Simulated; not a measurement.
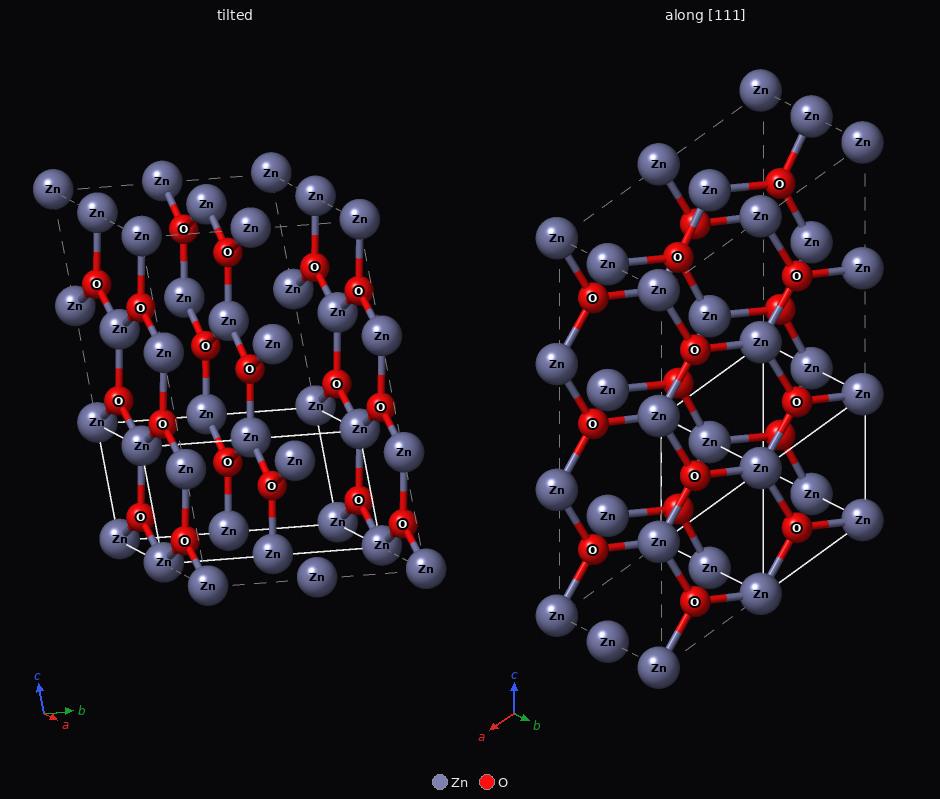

Ball-and-stick representation of a periodic structure, projected slightly off an axis and along [111]. Shown are 2×1×3 repeats of the conventional unit cell, one of them outlined in solid lines.

In words:

Chemical formula ZnO. It belongs to space group Pm (No. 6) and has a primitive monoclinic lattice. Counting shared atoms by their share gives 2 Zn, 2 O, or 4 atoms. Zn is linked to three O in a distorted trigonal planar arrangement. O bonds to three Zn in a distorted trigonal planar arrangement. The contacts within bonding distance build ZnO layers parallel to (010).

The cell started as a structure listed in the Materials Project. The cell was then strained or its atoms displaced on purpose. It was run through an electronic-structure code as a DFT input.

At this level of theory the cell isn't at rest (force components up to 0.9 eV/Å), so its distances can differ from those at equilibrium, the more so the softer the solid.

Timing: the PBE+D3(BJ) single point behind this (4 atoms in its input) took 11 s (wall time) on one thread of AMD EPYC 9R45 (Zen 5), with a peak memory of 0.66 GiB. The host was shared with other jobs. The program was a development build.
